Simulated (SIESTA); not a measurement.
**Energy of AlN along an even scaling of the cell**

System: AlN (P6₃mc, 4 atoms in the cell).
Method: Kohn-Sham DFT of a periodic cell, PBE, PseudoDojo 0.4 standard, converted to PSML, no spin polarisation (SIESTA 5.4.2).

The 7 runs differ only in the geometry, by an even scaling of the cell at fixed fractional positions. The structure derives from an entry of the Crystallography Open Database.

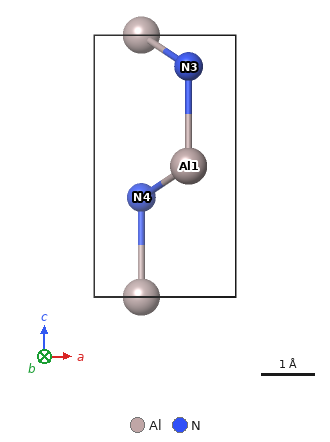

Figure 1. The structure of run 4 (ball-and-stick view of the cell of the calculation, along the b axis; atoms are numbered from 1 in the order of the input). An atom can appear more than once, as a periodic image.

### Input of run 4
```
SystemName                      AlN
SystemLabel                     AlN
NumberOfSpecies                 2
NumberOfAtoms                   4
%block ChemicalSpeciesLabel
  1  13 Al
  2   7 N
%endblock ChemicalSpeciesLabel

LatticeConstant                 1.0 Ang
%block LatticeVectors
     3.1130000000     0.0000000000     0.0000000000
    -1.5565000000     2.6959370820     0.0000000000
     0.0000000000     0.0000000000     4.9810000000
%endblock LatticeVectors
AtomicCoordinatesFormat         Fractional
%block AtomicCoordinatesAndAtomicSpecies
     0.6666666667     0.3333333333     0.5000000000  1  Al
     0.3333333333     0.6666666667     0.0000000000  1  Al
     0.6666666667     0.3333333333     0.8800000000  2  N
     0.3333333333     0.6666666667     0.3800000000  2  N
%endblock AtomicCoordinatesAndAtomicSpecies

%block kgrid.MonkhorstPack
   10   0   0  0.0
    0  10   0  0.0
    0   0   6  0.0
%endblock kgrid.MonkhorstPack
XC.Functional                   GGA
XC.Authors                      PBE
PAO.BasisSize                   DZP
PAO.EnergyShift                 0.003 Ry
Mesh.Cutoff                     800 Ry
OccupationFunction              FD
ElectronicTemperature           0.05 eV
MaxSCFIterations                120
SCF.MustConverge                false
SCF.Mixer.Method                Pulay
SCF.Mixer.Weight                0.25
SCF.Mixer.History               8
SCF.DM.Tolerance                5.0e-05
SCF.H.Tolerance                 1.0e-03 eV
WriteForces                     true
Charge.Mulliken                 end
Charge.Hirshfeld                end
Charge.Voronoi                  end
SaveRho                         true
SaveElectrostaticPotential      true
```

Command:
```bash
siesta < AlN.fdf > AlN.out 2>&1
```

Run 5 has the same physical settings and fractional positions; its lattice vectors (Å) are:
```
   3.133616    0.000000    0.000000
  -1.566808    2.713791    0.000000
   0.000000    0.000000    5.013988
```

### Results, with one run withheld

```tsv
run	volume per atom (Å³)	free energy per atom, from the lowest run given (meV)	pressure (GPa)	gap on the mesh (eV)
1	9.824	50.41	19.80	4.94
2	10.033	28.11	14.48	4.73
3	10.242	12.49	9.57	4.53
4	10.451	2.97	5.12	4.34
5	10.660	?	?	?
6	10.869	0.00	−2.57	3.98
7	11.078	5.58	−5.91	3.81
```

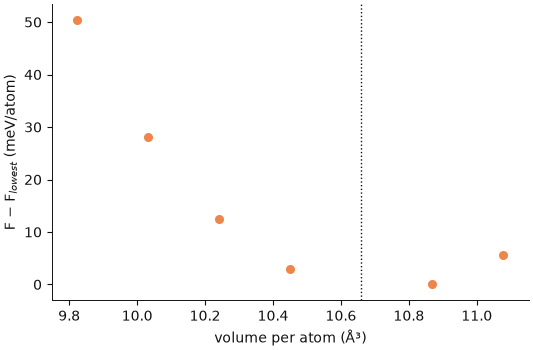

Figure 2. Free energy per atom of the runs given; the dotted line marks run 5.

Fit the runs given and predict run 5.

A cubic polynomial in V^(−2/3) (the Birch–Murnaghan form), fitted to the 6 runs given, misses them by at most 0.01 meV per atom. With x = V^(−2/3) − 0.20987 Å⁻², it reads F = 4.7279 + 2848.7 x + 3.4037e+05 x² − 89658 x³ (meV per atom). At run 5 it gives −1.03 meV per atom, and the run itself gives −1.03. The slope of the fit gives a pressure −dF/dV of 1.08 GPa there, and the run prints 1.10 GPa. The fit has its minimum at 10.719 Å³ per atom, where V d²F/dV² gives 192 GPa. Cell shape and fractional positions are held, so this is the stiffness under even scaling; the relaxed bulk modulus wasn't computed. The gap on the mesh goes, without turning, from 4.94 eV in run 1 to 3.81 eV in run 7; run 5 has 4.16 eV. These are gaps of this functional on this mesh, which can miss the band edges; they aren't the measured gap.

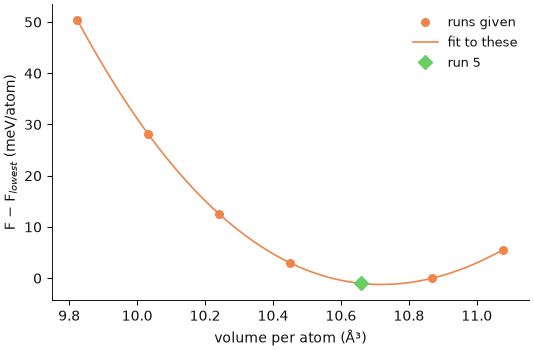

Figure 3. The fit and the withheld run.

### Some lines of the output (run 5)
```
[...]
outcell: Cell volume (Ang**3)        :     42.6389
stepf: Fermi-Dirac step function
siesta: Etot    =      -689.707175
siesta: FreeEng =      -689.707175
        iscf     Eharris(eV)        E_KS(eV)     FreeEng(eV)     dDmax    Ef(eV) dHmax(eV)
siesta: E_KS(eV) =             -695.6239
siesta: E_KS - E_eggbox =      -695.6239
siesta: Etot    =      -695.623896
siesta: FreeEng =      -695.623896
siesta:         Fermi =      -6.140449
siesta: Cell volume =         42.638860 Ang**3
    Orbital volume contribution        =           4.500700 eV
```

Notes: Points of doubt noted for this run: mulliken charges of long orbitals. With a small basis of atomic orbitals these values can differ much from converged plane-wave results.

Timing: 7 timed runs behind this (PBE single point; inputs of 4 atoms) took 3 to 4 min of wall time each (median 3.4 min), on one thread of Arm Neoverse V1. The hosts were shared with other jobs.
